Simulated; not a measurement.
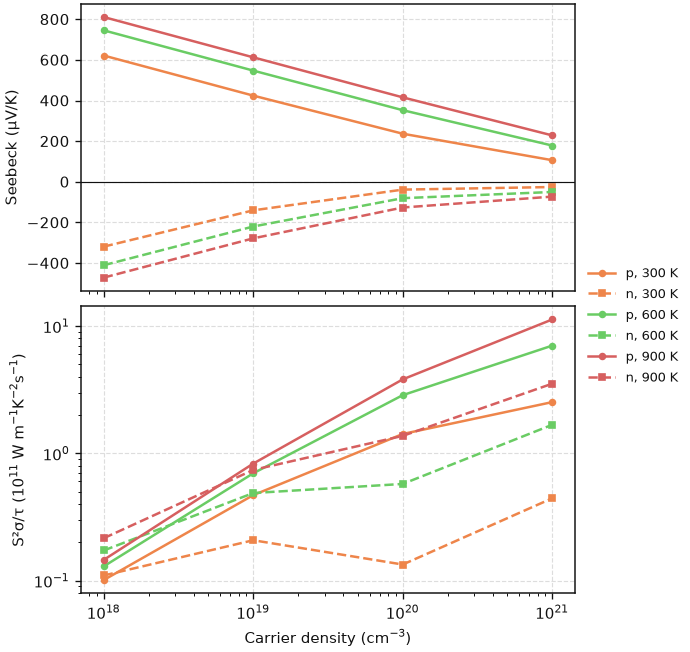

Seebeck coefficient and power factor over the relaxation time against doping (rigid bands, constant relaxation time, mean of three directions).

Calculation on AlGaN$_{2}$, space group P-4m2, 4 atoms in the cell; a = 3.14 Å, b = 3.14 Å, c = 4.42 Å, α = 90.00°, β = 90.00°, γ = 90.00°.

Computed with an electronic-structure code: DFT PBEsol, scalar-relativistic, plane waves, PAW, no spin polarisation, 8×8×6 k mesh, 420 eV cutoff.

What are the Seebeck coefficients at 300 K and 10¹⁹ cm⁻³, and what do they say about the bands?

Answer. At 300 K and 10¹⁹ cm⁻³ the Seebeck coefficient is 424 μV/K for holes and −140 μV/K for electrons; the larger size for holes shows the larger density-of-states mass of the valence band.

Which case has the largest power factor over τ?

Answer. The largest power factor over τ is for p type at 10²¹ cm⁻³ and 900 K, about 11 × 10¹¹ W m⁻¹ K⁻² s⁻¹.

How does the Seebeck coefficient move with doping and temperature?

Answer. At 300 K it goes from 622 to 106 μV/K for holes and from −319 to −26 μV/K for electrons between 10¹⁸ cm⁻³ and 10²¹ cm⁻³, so its size falls as carriers are added. At 10¹⁹ cm⁻³ the hole value goes from 424 to 613 μV/K on heating to 900 K.

The bands are interpolated from a finite k mesh, so the values are approximate.

Cost: the PBEsol single point behind this (4 atoms in its input) took 64 s (wall time) on one thread of Intel Xeon Platinum 8488C (Sapphire Rapids), with a peak memory of 0.72 GiB. Launch command: `dft run input.yaml --threads 1 --pin off --max-ram 3072MiB --backend cpu --events-out ev --progress --plain --runs-dir out`. The host was shared with other jobs. The program was a development build.
